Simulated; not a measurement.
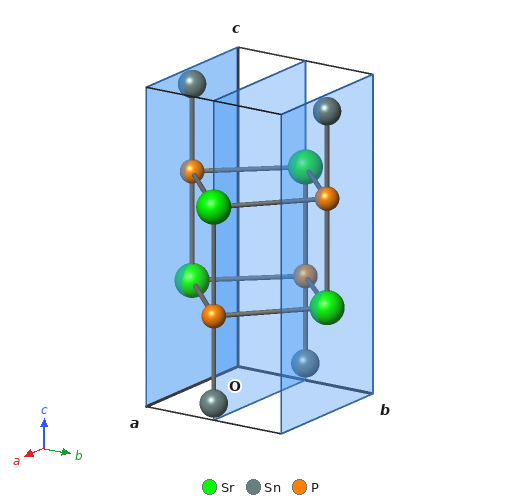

Every member of one family of equally spaced planes, hx + ky + lz = a whole number, that cuts the unit cell is shaded (one member passes through the origin O). Crystal: SrSnP, the input geometry of an electronic-structure calculation (not necessarily at equilibrium). The drawing is computed from the coordinates (standard cell, symmetry found to 0.002 Å).

a = 4.381 Å, b = 4.381 Å, c = 8.982 Å, α = 90.00°, β = 90.00°, γ = 90.00°.

### Index the planes.

(0 2 0); the opposite sign names the same planes. The member next to the origin meets the axes a never, b at 1/2, c never.

### What is the spacing?

d = 2.191 Å.

### Which atoms of the cell lie in these planes (within 0.03 Å)?

all 2 Sr, all 2 Sn, all 2 P.

### The space group is P4/nmm, No. 129, origin choice 1. How many reflections hkl are equivalent to this one (itself included), and does it occur?

4 reflections are equivalent in the Laue class 4/mmm. The space group allows the reflection.

A run of the PBE single point behind this (6 atoms in its input) needed 9.5 s of wall time on 2 threads of Arm Neoverse V2, with a peak memory of 0.53 GiB. The host was shared with other jobs. The program was a development build.
